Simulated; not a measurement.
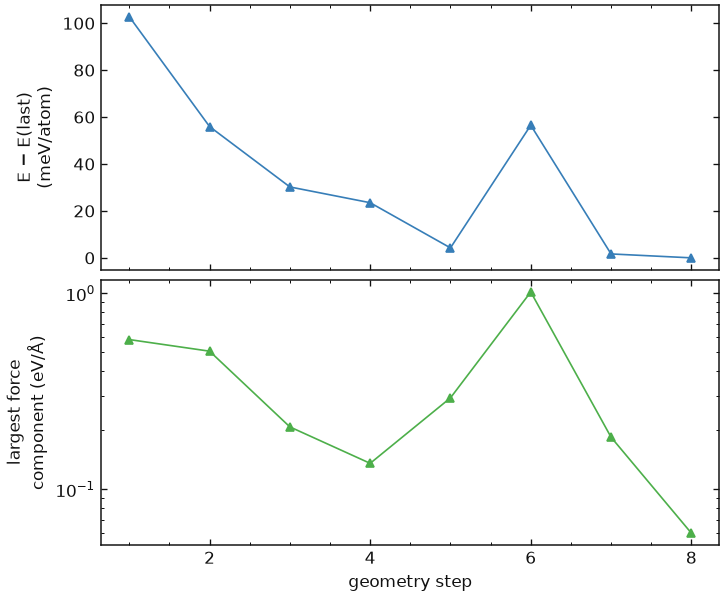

History of a geometry optimisation. Only the atoms move.

The run: In2Se3 (R-3m, 5 atoms in the cell), by DFT LDA+D4, scalar-relativistic, plane waves, PAW; cutoff 280 eV, Gaussian smearing of 0.1 eV.

How did the optimisation end?

The optimisation met its thresholds at geometry 8, counting the start as the first. The energy fell by about 100 meV/atom from the first step to the last. Step 6 went uphill and was rejected by the line search. The largest force component goes from about 0.58 eV/Å at the start to 0.06 eV/Å at the end, with a peak of 1 eV/Å at step 6.

Time and hardware: the LDA+D4 relaxation behind this (5 atoms in its input) needed 15 s of wall time on one thread (processor not recorded). The program was a development build.
